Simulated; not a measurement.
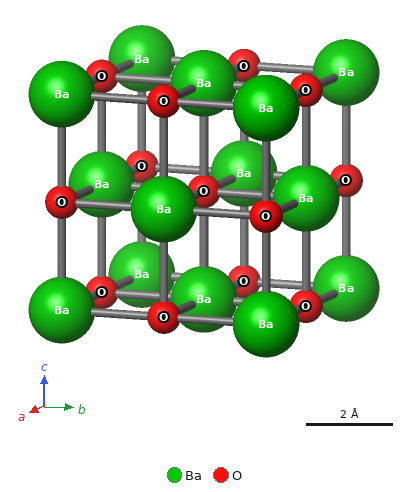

Figure 1. The input geometry (ball-and-stick view of the cell 4 times as large as that of the calculation, set on its symmetry axes, seen slightly off an axis). An atom can appear more than once, as a periodic image. Near neighbours in the periodic cell (some may lie outside the picture): Ba has 6 O at 2.56 Å; O has 6 Ba at 2.56 Å.

Elastic-constant calculation of BaO

BaO (2 atoms in the cell), computed with DFT, r2SCAN, PAW with the program's default frozen-core files, scalar-relativistic; elastic constants from stresses of strained cells, no spin polarisation.

The structure derives from an entry of the Crystallography Open Database. It belongs to a series of runs on one base structure; here: at 30 GPa, PAW files.

### The input
```yaml
crystal:
  lattice:
    - [0.0, 2.56435485832, 2.56435485832]
    - [2.56435485832, 0.0, 2.56435485832]
    - [2.56435485832, 2.56435485832, 0.0]
  atoms:
    - { symbol: Ba, position: [0.0, 0.0, 0.0] }
    - { symbol: O, position: [0.5, 0.5, 0.5] }
kpoints:
  mp_grid: { grid: [8, 8, 8] }
scf:
  occupations: { method: fixed }
hamiltonian:
  xc: r2scan
  pseudopotentials: { kind: paw }
elastic:
  mode: relaxed_ion
  stencil: two_point
  amplitude: 0.008
```

Run as:
```bash
dft run input.yaml --threads 1 --pin off --max-ram 2560MiB --backend cpu --events-out ev --progress --plain --runs-dir out
```

### The program's output
```
Engine: dft, aarch64-unknown-linux-gnu
Pseudopotentials: kind: paw
Pseudopotential: Ba, paw, valence charge 10, recommended cutoff 500 eV (meta_gga), Ba.paw
Pseudopotential: O, paw, valence charge 6, recommended cutoff 500 eV (meta_gga), O.paw
Functional definition: r2SCAN
  parameter k0 = 0.174
  parameter k1 = 0.065
  parameter a1 = 4.9479
  exchange = r2scan_x(k0 = k0, k1 = k1, a1 = a1)
  correlation = r2scan_c
Crystal: 2 atoms, lattice volume = 33.726 Å³
Basis set: ecut = 500 eV, 869 PW (Γ), exchange–correlation on 108×108×108 points (64 copies of the dense FFT grid, shifted against one another)
Bands: 12, of which v1, the nominal top of the filled ones, is band 8 counted from 1 (7 counted from 0)
Symmetry: 48 space group operations
Space group: Fm-3m (ITA 225), of the structure as read, at distance tolerance 3.2e-5 Å
k-points: 29 of 512
Non-local potential: Ba, projectors of the file, l = 0: 3, l = 1: 2, l = 2: 2, l = 3: 2
Non-local potential: O, projectors of the file, l = 0: 2, l = 1: 2, l = 2: 1
PAW form: soft (Blöchl's): semilocal exchange-correlation on the pseudo side does not see the compensation charge
PAW frozen core: Ba, regenerated for the run's functional (the file was generated under x = pbe(κ = 0.804, μ = 0.2195149727645171), c = pbe(β = 0.06672455060314922))
PAW frozen core: O, regenerated for the run's functional (the file was generated under x = pbe(κ = 0.804, μ = 0.2195149727645171), c = pbe(β = 0.06672455060314922))
PAW one-centre angular grid: Ba, 302 points (default); XC on 160 Gauss nodes
PAW one-centre angular grid: O, 302 points (default); XC on 160 Gauss nodes
Initial density: superposition of atomic densities (neutral atoms: chi_scale 0, normalization atom), corrected by the library's trained network
Initial wavefunctions: pseudopotential atomic-orbital guess
Functional: x = r2scan, c = r2scan; τ floored in thin density (d = 2e-4 eV/Å³)
SCF iter   1: F=—  HF=-6535.162564 eV  |F-HF|=—  |Δ(HF+E_count)|=         —  Δρ=1.23e-2  dr2=6.67e-2  dr2_τ=8.71e-2  ethr=1.77e-3  ⟨swp⟩=4.6  Hψ=2089  notcnv=0  defer=47
preconditioner: auto → none  [insulator: Δε(μ)=1.479 eV  Ē_g=15.120 eV  n_scr=8 (ndim 8)  ℏωp=23.9 eV  f_vac=0.000  ε∞_Penn≈3.5]
SCF iter   2: F=—  HF=-6535.296637 eV  |F-HF|=—  |Δ(HF+E_count)|=   1.34e-1  Δρ=1.16e-2  dr2=2.96e-2  dr2_τ=6.81e-3  ethr=4.17e-4  ⟨swp⟩=3.0  Hψ=913  notcnv=0  defer=51
SCF iter   3: F=—  HF=-6535.290288 eV  |F-HF|=—  |Δ(HF+E_count)|=   6.35e-3  Δρ=2.60e-3  dr2=1.40e-3  dr2_τ=1.44e-4  ethr=1.85e-4  ⟨swp⟩=2.7  Hψ=533  notcnv=0  defer=50
SCF iter   4: F=—  HF=-6535.290383 eV  |F-HF|=—  |Δ(HF+E_count)|=   9.46e-5  Δρ=8.83e-4  dr2=2.01e-4  dr2_τ=2.36e-5  ethr=8.74e-6  ⟨swp⟩=3.5  Hψ=652  notcnv=0  defer=54
SCF iter   5: F=—  HF=-6535.290348 eV  |F-HF|=—  |Δ(HF+E_count)|=   3.46e-5  Δρ=1.76e-4  dr2=9.50e-6  dr2_τ=4.08e-7  ethr=1.25e-6  ⟨swp⟩=2.0  Hψ=454  notcnv=0  defer=52
SCF iter   6: F=—  HF=-6535.290345 eV  |F-HF|=—  |Δ(HF+E_count)|=   3.25e-6  Δρ=1.09e-5  dr2=3.13e-8  dr2_τ=7.88e-9  ethr=5.94e-8  ⟨swp⟩=2.0  Hψ=470  notcnv=0  defer=44
SCF iter   7: F=—  HF=-6535.290346 eV  |F-HF|=—  |Δ(HF+E_count)|=   1.27e-6  Δρ=3.88e-6  dr2=4.51e-9  dr2_τ=2.40e-10  ethr=1.96e-10  ⟨swp⟩=2.0  Hψ=576  notcnv=0  defer=41
SCF iter   8: F=—  HF=-6535.290346 eV  |F-HF|=—  |Δ(HF+E_count)|=   1.05e-9  Δρ=3.96e-7  dr2=5.12e-11  dr2_τ=3.04e-12  ethr=2.82e-11  ⟨swp⟩=3.0  Hψ=574  notcnv=0  defer=41
SCF iter   9: F=—  HF=-6535.290346 eV  |F-HF|=—  |Δ(HF+E_count)|=  7.28e-12  Δρ=1.05e-7  dr2=3.74e-12  dr2_τ=1.86e-13  ethr=3.20e-13 (applied; sched 1.00e-12)  ⟨swp⟩=2.1  Hψ=452  notcnv=0  defer=41
SCF iter  10: F=-6535.290346 eV  HF=-6535.290346 eV  |F-HF|=9.09e-13  |Δ(HF+E_count)|=    0.00e0  Δρ=7.68e-9  dr2=2.12e-14  dr2_τ=1.03e-15  ethr=1.00e-12  ⟨swp⟩=6.7  Hψ=2644  notcnv=0
SCF 1 converged in 10 iterations: F = -6535.290346 eV  dr2 = 2.12e-14
  greatest PAW one-centre occupation: 0.951 electrons in one spin orbital (limit 2), on the Ba atom at site 0 (counted from 0), in its partial waves of l = 0
Initial density: handed on by an earlier stage of this run
Initial wavefunctions: those handed on with the density
iter 1 solved again at ethr=1.00e-12 eV; its pass at ethr=3.10e-3 eV (dr2=1.04e-14 eV) is discarded
SCF iter   1: F=—  HF=-6535.290346 eV  |F-HF|=—  |Δ(HF+E_count)|=         —  Δρ=7.42e-9  dr2=1.97e-14  dr2_τ=9.49e-16  ethr=1.00e-12  ⟨swp⟩=1.1  Hψ=1869  notcnv=0
preconditioner: auto → none  [insulator: Δε(μ)=1.268 eV  Ē_g=14.941 eV  n_scr=8 (ndim 8)  ℏωp=23.9 eV  f_vac=0.000  ε∞_Penn≈3.6]
SCF iter   2: F=-6535.290346 eV  HF=-6535.290346 eV  |F-HF|=2.73e-12  |Δ(HF+E_count)|=  2.73e-12  Δρ=6.36e-9  dr2=1.01e-14  dr2_τ=2.08e-15  ethr=1.00e-12  ⟨swp⟩=5.0  Hψ=1293  notcnv=0
SCF 2 converged in 2 iterations: F = -6535.290346 eV  dr2 = 1.01e-14
Crystal: 2 atoms, lattice volume = 33.456 Å³
Symmetry: 16 space group operations
k-points: 59 of 512
iter 1 solved again at ethr=1.73e-6 eV; its pass at ethr=3.10e-3 eV (dr2=2.77e-4 eV) is discarded
SCF iter   1: F=—  HF=-6535.235900 eV  |F-HF|=—  |Δ(HF+E_count)|=         —  Δρ=1.18e-3  dr2=2.91e-4  dr2_τ=8.01e-4  ethr=1.73e-6  ⟨swp⟩=2.5  Hψ=4798  notcnv=0  defer=115
preconditioner: auto → none  [insulator: Δε(μ)=1.162 eV  Ē_g=14.983 eV  n_scr=8 (ndim 8)  ℏωp=24.0 eV  f_vac=0.000  ε∞_Penn≈3.6]
SCF iter   2: F=—  HF=-6535.237195 eV  |F-HF|=—  |Δ(HF+E_count)|=   1.30e-3  Δρ=6.67e-4  dr2=8.63e-5  dr2_τ=1.50e-5  ethr=1.73e-6  ⟨swp⟩=2.6  Hψ=1336  notcnv=0  defer=117
SCF iter   3: F=—  HF=-6535.237182 eV  |F-HF|=—  |Δ(HF+E_count)|=   1.35e-5  Δρ=3.44e-4  dr2=2.00e-5  dr2_τ=2.16e-6  ethr=5.39e-7  ⟨swp⟩=2.0  Hψ=985  notcnv=0  defer=115
SCF iter   4: F=—  HF=-6535.237180 eV  |F-HF|=—  |Δ(HF+E_count)|=   2.22e-6  Δρ=1.23e-4  dr2=2.35e-6  dr2_τ=1.39e-7  ethr=1.25e-7  ⟨swp⟩=2.0  Hψ=1012  notcnv=0  defer=82
SCF iter   5: F=—  HF=-6535.237181 eV  |F-HF|=—  |Δ(HF+E_count)|=   8.73e-7  Δρ=2.98e-5  dr2=1.46e-7  dr2_τ=1.29e-8  ethr=1.47e-8  ⟨swp⟩=2.8  Hψ=1120  notcnv=0  defer=79
SCF iter   6: F=—  HF=-6535.237180 eV  |F-HF|=—  |Δ(HF+E_count)|=   5.85e-7  Δρ=5.35e-6  dr2=6.13e-9  dr2_τ=5.06e-10  ethr=9.10e-10  ⟨swp⟩=2.5  Hψ=1131  notcnv=0  defer=73
SCF iter   7: F=—  HF=-6535.237180 eV  |F-HF|=—  |Δ(HF+E_count)|=   3.76e-9  Δρ=5.66e-7  dr2=6.49e-11  dr2_τ=4.45e-12  ethr=3.83e-11  ⟨swp⟩=2.3  Hψ=1175  notcnv=0  defer=73
SCF iter   8: F=—  HF=-6535.237180 eV  |F-HF|=—  |Δ(HF+E_count)|=    0.00e0  Δρ=6.50e-8  dr2=7.06e-13  dr2_τ=3.30e-14  ethr=4.05e-13 (applied; sched 1.00e-12)  ⟨swp⟩=2.3  Hψ=1041  notcnv=0  defer=73
SCF iter   9: F=-6535.237180 eV  HF=-6535.237180 eV  |F-HF|=3.64e-12  |Δ(HF+E_count)|=  1.82e-12  Δρ=1.96e-8  dr2=8.27e-14  dr2_τ=5.01e-15  ethr=1.00e-12  ⟨swp⟩=4.8  Hψ=2516  notcnv=0
SCF 3 converged in 9 iterations: F = -6535.237180 eV  dr2 = 8.27e-14
Crystal: 2 atoms, lattice volume = 33.996 Å³
Basis set: ecut = 500 eV, 885 PW (Γ), exchange–correlation on 108×108×108 points (64 copies of the dense FFT grid, shifted against one another)
iter 1 solved again at ethr=6.69e-9 eV; its pass at ethr=3.10e-3 eV (dr2=1.07e-6 eV) is discarded
SCF iter   1: F=—  HF=-6535.338472 eV  |F-HF|=—  |Δ(HF+E_count)|=         —  Δρ=9.23e-5  dr2=1.03e-6  dr2_τ=5.89e-7  ethr=6.69e-9  ⟨swp⟩=2.1  Hψ=4220  notcnv=0  defer=78
preconditioner: auto → none  [insulator: Δε(μ)=1.284 eV  Ē_g=14.910 eV  n_scr=8 (ndim 8)  ℏωp=23.8 eV  f_vac=0.000  ε∞_Penn≈3.6]
SCF iter   2: F=—  HF=-6535.338480 eV  |F-HF|=—  |Δ(HF+E_count)|=   8.32e-6  Δρ=5.05e-5  dr2=3.62e-7  dr2_τ=2.57e-7  ethr=6.47e-9  ⟨swp⟩=2.0  Hψ=1121  notcnv=0  defer=79
SCF iter   3: F=—  HF=-6535.338481 eV  |F-HF|=—  |Δ(HF+E_count)|=   6.52e-7  Δρ=2.95e-5  dr2=5.18e-8  dr2_τ=1.03e-7  ethr=2.26e-9  ⟨swp⟩=2.0  Hψ=885  notcnv=0  defer=79
SCF iter   4: F=—  HF=-6535.338482 eV  |F-HF|=—  |Δ(HF+E_count)|=   7.93e-7  Δρ=6.27e-6  dr2=1.37e-9  dr2_τ=5.47e-9  ethr=3.24e-10  ⟨swp⟩=2.0  Hψ=1090  notcnv=0  defer=79
SCF iter   5: F=—  HF=-6535.338482 eV  |F-HF|=—  |Δ(HF+E_count)|=   4.30e-8  Δρ=1.53e-6  dr2=7.26e-11  dr2_τ=3.31e-10  ethr=8.56e-12  ⟨swp⟩=2.3  Hψ=1133  notcnv=0  defer=80
SCF iter   6: F=—  HF=-6535.338482 eV  |F-HF|=—  |Δ(HF+E_count)|=   2.96e-9  Δρ=1.55e-7  dr2=1.46e-12  dr2_τ=2.55e-12  ethr=4.54e-13 (applied; sched 1.00e-12)  ⟨swp⟩=2.1  Hψ=1195  notcnv=0  defer=80
SCF iter   7: F=-6535.338482 eV  HF=-6535.338482 eV  |F-HF|=0.00e0  |Δ(HF+E_count)|=  2.27e-11  Δρ=8.96e-9  dr2=1.27e-14  dr2_τ=2.14e-15  ethr=1.00e-12  ⟨swp⟩=5.0  Hψ=2690  notcnv=0
SCF 4 converged in 7 iterations: F = -6535.338482 eV  dr2 = 1.27e-14
Crystal: 2 atoms, lattice volume = 33.725 Å³
Basis set: ecut = 500 eV, 873 PW (Γ), exchange–correlation on 108×108×108 points (64 copies of the dense FFT grid, shifted against one another)
Symmetry: 8 space group operations
k-points: 95 of 512
iter 1 solved again at ethr=1.94e-7 eV; its pass at ethr=3.10e-3 eV (dr2=3.10e-5 eV) is discarded
SCF iter   1: F=—  HF=-6535.290051 eV  |F-HF|=—  |Δ(HF+E_count)|=         —  Δρ=4.46e-4  dr2=4.45e-5  dr2_τ=1.57e-4  ethr=1.94e-7  ⟨swp⟩=3.3  Hψ=7897  notcnv=0  defer=172
preconditioner: auto → none  [insulator: Δε(μ)=1.267 eV  Ē_g=14.941 eV  n_scr=8 (ndim 8)  ℏωp=23.9 eV  f_vac=0.000  ε∞_Penn≈3.6]
SCF iter   2: F=—  HF=-6535.290161 eV  |F-HF|=—  |Δ(HF+E_count)|=   1.10e-4  Δρ=1.70e-4  dr2=5.28e-6  dr2_τ=4.72e-7  ethr=1.94e-7  ⟨swp⟩=2.0  Hψ=2092  notcnv=0  defer=190
SCF iter   3: F=—  HF=-6535.290162 eV  |F-HF|=—  |Δ(HF+E_count)|=   6.53e-7  Δρ=4.16e-5  dr2=1.81e-7  dr2_τ=2.88e-8  ethr=3.30e-8  ⟨swp⟩=3.0  Hψ=2054  notcnv=0  defer=127
SCF iter   4: F=—  HF=-6535.290162 eV  |F-HF|=—  |Δ(HF+E_count)|=   6.81e-7  Δρ=1.81e-5  dr2=1.01e-7  dr2_τ=1.02e-8  ethr=1.13e-9  ⟨swp⟩=2.0  Hψ=1902  notcnv=0  defer=118
SCF iter   5: F=—  HF=-6535.290162 eV  |F-HF|=—  |Δ(HF+E_count)|=   1.80e-8  Δρ=9.60e-6  dr2=2.80e-8  dr2_τ=3.39e-9  ethr=6.29e-10  ⟨swp⟩=2.0  Hψ=1765  notcnv=0  defer=118
SCF iter   6: F=—  HF=-6535.290162 eV  |F-HF|=—  |Δ(HF+E_count)|=   4.22e-9  Δρ=2.79e-6  dr2=2.33e-9  dr2_τ=7.10e-11  ethr=1.75e-10  ⟨swp⟩=2.1  Hψ=1432  notcnv=0  defer=118
SCF iter   7: F=—  HF=-6535.290162 eV  |F-HF|=—  |Δ(HF+E_count)|=  4.09e-10  Δρ=4.08e-7  dr2=4.08e-11  dr2_τ=1.39e-12  ethr=1.45e-11  ⟨swp⟩=2.0  Hψ=1428  notcnv=0  defer=118
SCF iter   8: F=—  HF=-6535.290162 eV  |F-HF|=—  |Δ(HF+E_count)|=  6.37e-12  Δρ=5.74e-8  dr2=5.07e-13  dr2_τ=3.19e-14  ethr=2.55e-13 (applied; sched 1.00e-12)  ⟨swp⟩=2.0  Hψ=1450  notcnv=0  defer=118
SCF iter   9: F=-6535.290162 eV  HF=-6535.290162 eV  |F-HF|=1.82e-12  |Δ(HF+E_count)|=  8.19e-12  Δρ=5.41e-9  dr2=4.35e-15  dr2_τ=3.93e-16  ethr=1.00e-12  ⟨swp⟩=4.9  Hψ=4088  notcnv=0
SCF 5 converged in 9 iterations: F = -6535.290162 eV  dr2 = 4.35e-15
iter 1 solved again at ethr=4.53e-10 eV; its pass at ethr=3.10e-3 eV (dr2=7.24e-8 eV) is discarded
SCF iter   1: F=—  HF=-6535.290162 eV  |F-HF|=—  |Δ(HF+E_count)|=         —  Δρ=2.28e-5  dr2=7.14e-8  dr2_τ=2.56e-8  ethr=4.53e-10  ⟨swp⟩=2.9  Hψ=7053  notcnv=0  defer=112
SCF iter   2: F=—  HF=-6535.290162 eV  |F-HF|=—  |Δ(HF+E_count)|=   4.71e-7  Δρ=1.23e-5  dr2=1.87e-8  dr2_τ=1.48e-8  ethr=4.46e-10  ⟨swp⟩=2.0  Hψ=1807  notcnv=0  defer=112
SCF iter   3: F=—  HF=-6535.290162 eV  |F-HF|=—  |Δ(HF+E_count)|=   5.16e-8  Δρ=6.92e-6  dr2=7.64e-9  dr2_τ=4.52e-9  ethr=1.17e-10  ⟨swp⟩=2.2  Hψ=1750  notcnv=0  defer=112
SCF iter   4: F=—  HF=-6535.290162 eV  |F-HF|=—  |Δ(HF+E_count)|=   1.87e-8  Δρ=1.95e-6  dr2=1.71e-10  dr2_τ=4.12e-10  ethr=4.77e-11  ⟨swp⟩=2.0  Hψ=1425  notcnv=0  defer=112
SCF iter   5: F=—  HF=-6535.290162 eV  |F-HF|=—  |Δ(HF+E_count)|=   2.72e-9  Δρ=2.26e-7  dr2=1.32e-11  dr2_τ=2.80e-12  ethr=1.07e-12  ⟨swp⟩=2.0  Hψ=1878  notcnv=0  defer=112
SCF iter   6: F=—  HF=-6535.290162 eV  |F-HF|=—  |Δ(HF+E_count)|=  9.09e-12  Δρ=4.33e-8  dr2=3.18e-13  dr2_τ=2.32e-14  ethr=8.23e-14 (applied; sched 1.00e-12)  ⟨swp⟩=2.6  Hψ=1717  notcnv=0  defer=112
SCF iter   7: F=-6535.290162 eV  HF=-6535.290162 eV  |F-HF|=9.09e-12  |Δ(HF+E_count)|=  1.82e-12  Δρ=7.27e-9  dr2=1.39e-14  dr2_τ=9.55e-16  ethr=1.00e-12  ⟨swp⟩=4.5  Hψ=3830  notcnv=0
SCF 6 converged in 7 iterations: F = -6535.290162 eV  dr2 = 1.39e-14
SCF converged after 2 iterations
Free energy (F): -6535.290346 eV
Harris-Foulkes:  -6535.290346 eV  (|F-HF|=2.73e-12)
Internal energy: -6535.290346 eV  (E = F + TS)
E sigma→0 (E₀):  -6535.290346 eV
Fermi energy:    12.092431 eV
--- Per-component energies (eV) ---
  E_band       = 26.890540
  E_kinetic    = 356.133340
  E_local      = -463.782344  (includes V_loc(G=0)·N_el)
  E_nonlocal   = 104.521935
  E_hartree    = 174.459290
  E_xc         = -235.539672
  E_vxc        = -260.311430  (∫ρ·V_xc dr)
  E_paw        = -5412.202550  (= ΣΔE_a)
  E_vpaw       = -72.764414  (= ΣTr[D̂ρ^β])
  E_aug_tail   = 0.001014  (compensation charges beyond the density's cutoff)
  E_vtau       = 14.173856  (kinetic-family band-sum trace: ∫τ·v_τ [+ j·A + Jᵃ·Aᵃ] dr)
  E_ewald      = -1058.919835
  E_core_change = 0.038475  (= ΣΔE_core)
  E_smearing   = -0.000000  (= −TS)
  E_closure    = 0.000000  (closes the sum)
  Σ components = -6535.290346   (vs F -6535.290346, Δ=0.00e0)
--- Forces (eV/Å), atoms counted from 1 ---
  atom   1  Ba     0.00000000     0.00000000     0.00000000
  atom   2  O      0.00000000    -0.00000000    -0.00000000
  max |Σ_I F_I| component: 1.49e-29 eV/Å
--- Stress (GPa, compression-positive) ---
       30.044030       0.000000      -0.000000
        0.000000      30.044030       0.000000
       -0.000000      -0.000000      30.044030
  P = ⅓ Tr σ = 30.0440 GPa (300.440 kbar)
--- Band table (eV; the first three rows and the last of 29) ---
  k-point 0: bands = ["-14.9736", "-4.6850", "1.6312", "1.6312", "1.6312", "10.7288", "10.7288", "10.7288", "16.8799", "16.8799", "16.8799", "17.4375"]
  k-point 1: bands = ["-14.8790", "-4.9135", "1.5759", "1.6081", "1.6081", "10.4087", "10.4575", "10.4575", "16.5092", "17.2173", "17.2173", "18.2043"]
  k-point 2: bands = ["-14.6359", "-5.4727", "1.4492", "1.5548", "1.5548", "9.7662", "9.8816", "9.8816", "16.4358", "18.1544", "18.1544", "19.8303"]
  k-point 28: bands = ["-14.0540", "-5.7343", "-0.4103", "-0.4103", "1.5915", "9.5033", "11.6551", "11.6551", "16.6722", "16.6722", "20.5640", "22.5206"]
--- Elastic constants: 2 strain directions × 2 members + reference (group order 48) ---
  dense FFT box of the reference and of every strained cell: 27×27×27
  strains applied: 11, 23; error gains: componentwise 1.00 (the most a stress slope's error grows in a printed constant), spectral 1.73 (1 for all six strains in a standard setting)
  C = ∂σ_k/∂η_j (tension-positive GPa; Voigt order 11 22 33 23 13 12):
       373.656    107.018    107.018      0.000     -0.000     -0.000
       107.018    373.656    107.018     -0.000      0.000      0.000
       107.018    107.018    373.656     -0.000     -0.000     -0.000
        -0.000      0.000      0.000     12.119     -0.000     -0.000
        -0.000      0.000     -0.000      0.000     12.119      0.000
        -0.000      0.000     -0.000     -0.000      0.000     12.119
  reference stress σ⁰ (GPa):    -30.044    -30.044    -30.044      0.000      0.000      0.000
  C* (energy form; C + prestress term) asymmetry max|C*_kj − C*_jk| = 2.842e-14 GPa — a small one proves nothing (zero by symmetry where the batch's group is 432, −43m or m−3m); a large one is finite-difference/SCF noise where every solve meets its electron count
  moduli (Voigt/Reuss/Hill, GPa): K = 195.90/195.90/195.90   G = 60.60/19.04/39.82   E = 111.88   ν = 0.405
  mechanically stable: yes (min eigenvalue of sym C = 12.12 GPa)
  strain η (Voigt 11):  stress-route row diagonal C_11 = 373.66 GPa, energy-path curvature d²(F+E_count+ΔE)/dδ²/Ω₀ = 373.53 GPa
         δ    σ_11 (GPa)             F (eV)   n_scf  n_hpsi   n_pw
    -8.000e-3     -33.1413       -6535.2371799       9   16396    877   relax 0 steps, max|allowed force component| 3.43e-29 eV/Å
     8.000e-3     -27.1628       -6535.3384817       7   13616    889   relax 0 steps, max|allowed force component| 1.23e-30 eV/Å
  strain η (Voigt 23):  stress-route row diagonal C_44 = 12.12 GPa, energy-path curvature d²(F+E_count+ΔE)/dδ²/Ω₀ = 27.13 GPa
         δ    σ_23 (GPa)             F (eV)   n_scf  n_hpsi   n_pw
    -8.000e-3      -0.0970       -6535.2901623       9   26166    881   relax 0 steps, max|allowed force component| 4.14e-29 eV/Å
     8.000e-3       0.0970       -6535.2901623       7   21522    881   relax 0 steps, max|allowed force component| 5.15e-29 eV/Å
```

### File elastic.tsv
```
# convention: tension-positive GPa; Voigt order 11 22 33 23 13 12; engineering shear strains; stresses and constants hold the Pulay correction, whose part of sigma0, of c and of each member's stress the lines and columns named pulay_correction_..._gpa give (of
# sigma0_gpa = -3.0044029041e1 -3.0044029041e1 -3.0044029041e1 0.0000000000e0 3.7057778929e-16 0.0000000000e0
# pulay_correction_sigma0_gpa = -4.2595828627e-2 -4.2595828627e-2 -4.2595828627e-2 -4.2409262385e-21 -7.7750314372e-21 -7.0682103975e-21
# c_energy_asymmetry_gpa = 2.8421709430e-14
# group_order = 48
# error_gain_componentwise = 1.0000000000e0	error_gain_spectral = 1.7320508076e0
# k_voigt_gpa = 1.9589698818e2	k_reuss_gpa = 1.9589698818e2	k_hill_gpa = 1.9589698818e2
# g_voigt_gpa = 6.0599182647e1	g_reuss_gpa = 1.9044761864e1	g_hill_gpa = 3.9821972256e1
# youngs_gpa = 1.1188460944e2	poisson = 4.0480999692e-1
# min_eigenvalue_gpa = 1.2119363178e1	stable = true
# k	c_k1_gpa	c_k2_gpa	c_k3_gpa	c_k4_gpa	c_k5_gpa	c_k6_gpa	c_energy_k1_gpa	c_energy_k2_gpa	c_energy_k3_gpa	c_energy_k4_gpa	c_energy_k5_gpa	c_energy_k6_gpa	pulay_correction_c_k1_gpa	pulay_correction_c_k2_gpa	pulay_correction_c_k3_gpa	pulay_correction_c_k4_gpa	pu
```

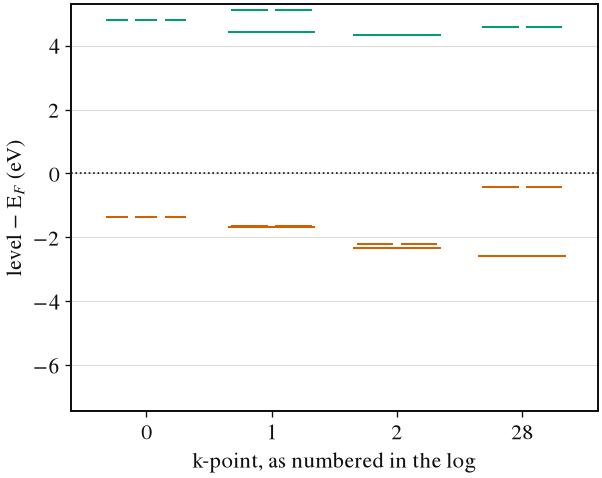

Figure 2. Kohn–Sham levels near the Fermi level (dotted) at the few k-points that the log prints; levels within 0.02 eV of each other stand side by side. Among these points the highest filled and lowest empty levels are 4.78 eV apart; the gap on the full mesh, 1.27 eV, has an edge at a point that isn't printed.

### Summary

```csv
quantity,value
outcome,converged
space group (tolerance 0.01 Å),Fm-3m (225)
electrons treated,16
free energy,−6535.2903 eV
Fermi energy,12.092 eV
gap on the k-point mesh,1.27 eV
pressure,30.04 GPa
largest force (length of the vector),under 0.001 eV/Å
hardware,"1 thread of Arm Neoverse V1, 24 GiB of memory available, shared host"
wall time,25 s
peak memory,0.43 GiB
```

### Remarks

The cell is under a pressure of 30 GPa at this level, so it is not at its equilibrium volume.
